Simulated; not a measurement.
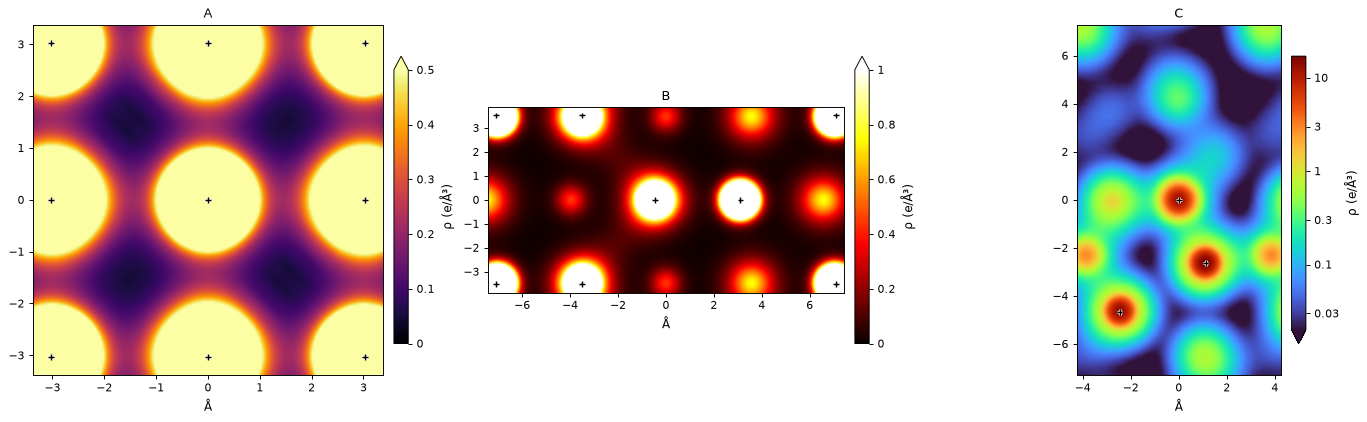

The valence charge density (pseudo) of 3 systems, each on a plane through atoms (crosses mark nuclei in the plane).

The calculation used DFT PBE, scalar-relativistic, plane waves, PAW.

System 1: In2Te3, the (111) plane of the conventional cell. Space group Imm2; a cell that goes back to a database of computed crystals (as listed there, or changed since), not necessarily the ambient phase; started from the database_44 prototype, which need not be the ambient phase.

```
In Te
1.0
     4.45979    0.00000    0.00000
     0.00000   13.40057    0.00000
     0.00000    0.00000    6.39719
In Te
4 6
Direct
  0.00000 0.16043 0.23948
  0.50000 0.66043 0.73948
  0.00000 0.83957 0.23948
  0.50000 0.33957 0.73948
  0.00000 0.65110 0.02719
  0.50000 0.15110 0.52719
  0.50000 0.50000 0.46682
  0.00000 0.00000 0.96682
  0.00000 0.34890 0.02719
  0.50000 0.84890 0.52719
```

System 2: K2ZnTe2, the (100) plane of the conventional cell. Space group Ibam; a cell that goes back to a database of computed crystals (as listed there, or changed since), not necessarily the ambient phase.

System 3: SnSe, the (001) plane of the conventional cell. Space group Fm-3m.

Which map belongs to which system?

Answer. Panel A is system 3, SnSe: the plane holds Sn and Se. Sn–Se (3.03 Å): the density is about 0.22 e/Å³ at the midpoint. Panel B is system 2, K2ZnTe2: the plane holds K and Te. K–Te (3.58 Å): the density is about 0.09 e/Å³ at the midpoint, with its minimum of 0.06 e/Å³ about 1.6 Å from K. Panel C is system 1, In2Te3: the plane holds In and Te. In–Te (2.87 Å): ρ at the midpoint is about 0.35 e/Å³.

Wall time of the runs: PBE single point (10 atoms), 45 s on 2 threads; PBE cell relaxation (2 runs, 2 to 5 atoms), 14 s to 2.8 min each on 1 to 4 threads. They ran on Arm Neoverse V2. Launch command of the longest: `dft run input.yaml --threads 4 --pin off --max-ram 8192MiB --backend cpu --events-out ev --progress --plain --runs-dir out`. The times give a sense of scale, and aren't a controlled comparison. The hosts were shared, so the times are rough. The program was a development build.
